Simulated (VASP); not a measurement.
## Energy of HfCo along an even scaling of the cell

System: HfCo (Pm-3m, 2 atoms in the cell).
Method: Kohn-Sham DFT of a periodic cell, PBE, VASP PAW PBE potentials, recommended, spin-polarised (VASP 6.6.1).

The 6 runs differ only in the geometry, by an even scaling of the cell at fixed fractional positions. The structure derives from an entry of the Crystallography Open Database.

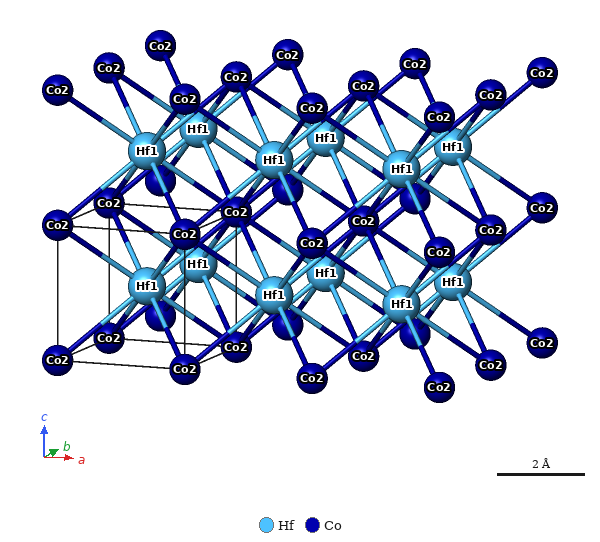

Figure 1. The structure of run 4 (ball-and-stick view of the cell of the calculation, repeated 3 × 2 × 2, seen slightly off an axis; atoms are numbered from 1 in the order of the input).

## INCAR of run 4
```
SYSTEM = HfCo
ALGO = Normal ; EDIFF = 1E-7
ENCUT = 520 ; GGA = PE
ISIF = 2 ; ISMEAR = -1
ISPIN = 2 ; LASPH = .True.
LCHARG = .True. ; LELF = .True.
LMAXMIX = 4 ; LORBIT = 11
LREAL = .False. ; LVHAR = .True.
LWAVE = .False. ; MAGMOM = 0 2
NBANDS = 20 ; NELM = 150
PREC = Accurate ; SIGMA = 0.05
```

## KPOINTS of run 4
```
k-points
0
Gamma
  8 8 8
  0 0 0
```

## POSCAR of run 4
```
HfCo
1.0
    3.1640000000      0.0000000000      0.0000000000
    0.0000000000      3.1640000000      0.0000000000
    0.0000000000      0.0000000000      3.1640000000
Hf Co
1 1
Direct
    0.5000000000      0.5000000000      0.5000000000
    0.0000000000      0.0000000000      0.0000000000
```

Command:
```bash
cat potpaw_PBE.64/Hf_pv/POTCAR potpaw_PBE.64/Co/POTCAR > POTCAR
mpirun -np 1 vasp_std > vasp.out
```

Run 3 has the same physical settings and fractional positions; its lattice vectors (Å) are:
```
   3.142764    0.000000    0.000000
   0.000000    3.142764    0.000000
   0.000000    0.000000    3.142764
```

## Results, with one run withheld

```tsv
run	volume per atom (Å³)	free energy per atom, from the lowest run given (meV)	pressure (GPa)
1	14.887	13.80	7.98
2	15.204	1.98	4.01
3	15.520	?	?
4	15.837	0.00	−2.81
5	16.154	8.47	−5.74
6	16.471	22.50	−8.17
```

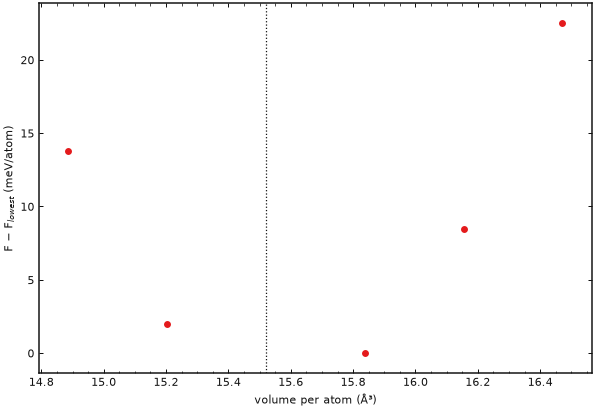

Figure 2. Free energy per atom of the runs given; the dotted line marks run 3.

Fit the runs given and predict run 3.

A cubic polynomial in V^(−2/3) (the Birch–Murnaghan form), fitted to the 5 runs given, misses them by at most 0.01 meV per atom. With x = V^(−2/3) − 0.15954 Å⁻², it reads F = −1.8799 − 1247.6 x + 7.0197e+05 x² − 2.762e+05 x³ (meV per atom). At run 3 it gives −2.37 meV per atom, and the run itself gives −2.38. The slope of the fit gives a pressure −dF/dV of 0.45 GPa there, and the run prints 0.43 GPa. The fit has its minimum at 15.562 Å³ per atom, where V d²F/dV² gives 165 GPa: the bulk modulus at this level, since symmetry fixes the shape and the positions.

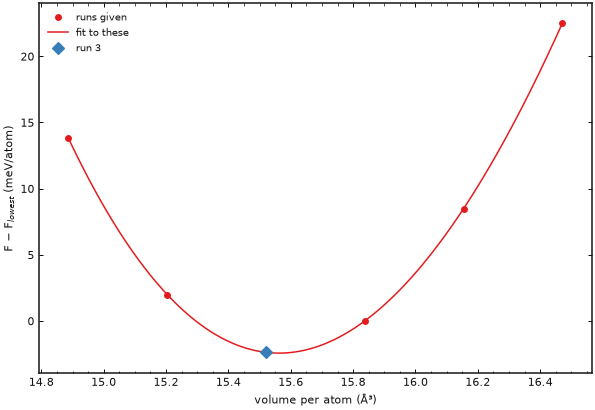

Figure 3. The fit and the withheld run.

## OSZICAR and lines of OUTCAR (run 3)
```
N       E                     dE             d eps       ncg     rms          rms(c)
DAV:   1     0.843859069348E+02    0.84386E+02   -0.86628E+03  2848   0.100E+03
DAV:   2    -0.147453704242E+02   -0.99131E+02   -0.91650E+02  2964   0.248E+02
DAV:   3    -0.191471153386E+02   -0.44017E+01   -0.42929E+01  3248   0.498E+01
DAV:   4    -0.192178162846E+02   -0.70701E-01   -0.70547E-01  3444   0.583E+00
DAV:   5    -0.192197170326E+02   -0.19007E-02   -0.19000E-02  3344   0.994E-01    0.691E+01
DAV:   6    -0.252041578697E+02   -0.59844E+01   -0.26833E+01  3096   0.733E+01    0.247E+01
DAV:   7    -0.219628615393E+02    0.32413E+01   -0.29501E+01  3328   0.759E+01    0.538E+01
[...]
DAV:  20    -0.177437068648E+02   -0.27719E-04   -0.16221E-04  3720   0.122E-01    0.140E-02
DAV:  21    -0.177437189211E+02   -0.12056E-04   -0.68973E-05  4276   0.744E-02    0.105E-02
DAV:  22    -0.177437224830E+02   -0.35619E-05   -0.52495E-06  4248   0.175E-02    0.129E-02
DAV:  23    -0.177437231157E+02   -0.63272E-06   -0.43024E-07  2980   0.628E-03    0.691E-03
DAV:  24    -0.177437249387E+02   -0.18230E-05   -0.18152E-05  3468   0.420E-02    0.112E-02
DAV:  25    -0.177437255282E+02   -0.58953E-06   -0.18514E-06  4240   0.969E-03    0.882E-03
DAV:  26    -0.177437257356E+02   -0.20734E-06   -0.17196E-06  3288   0.129E-02    0.917E-03
DAV:  27    -0.177437257518E+02   -0.16209E-07   -0.25502E-06  4060   0.150E-02    0.468E-03
DAV:  28    -0.177437258316E+02   -0.79804E-07   -0.12803E-07  2156   0.315E-03
   1 F= -.17743726E+02 E0= -.17734231E+02  d E =-.189903E-01  mag=     0.0001
[... from OUTCAR:]
  free energy    TOTEN  =       -17.74372583 eV
  energy without entropy =      -17.72473548  energy(sigma->0) =      -17.73423066
 E-fermi :   7.3801     XC(G=0): -12.3461     alpha+bet :-14.7928
  free  energy   TOTEN  =       -17.7437258316 eV
  energy  without entropy=      -17.7247354849  energy(sigma->0) =      -17.73423066
```

Notes: Spin–orbit coupling is left out, which matters for Hf.

Wall time of the runs with 2 atoms in the input: PBE equation of state (5 runs), 31 to 42 s each; PBE single point, 38 s. They ran on one MPI rank of Intel Xeon Platinum 8559C (Emerald Rapids). The times give a sense of scale, and aren't a controlled comparison. The hosts were shared, so the times are rough.
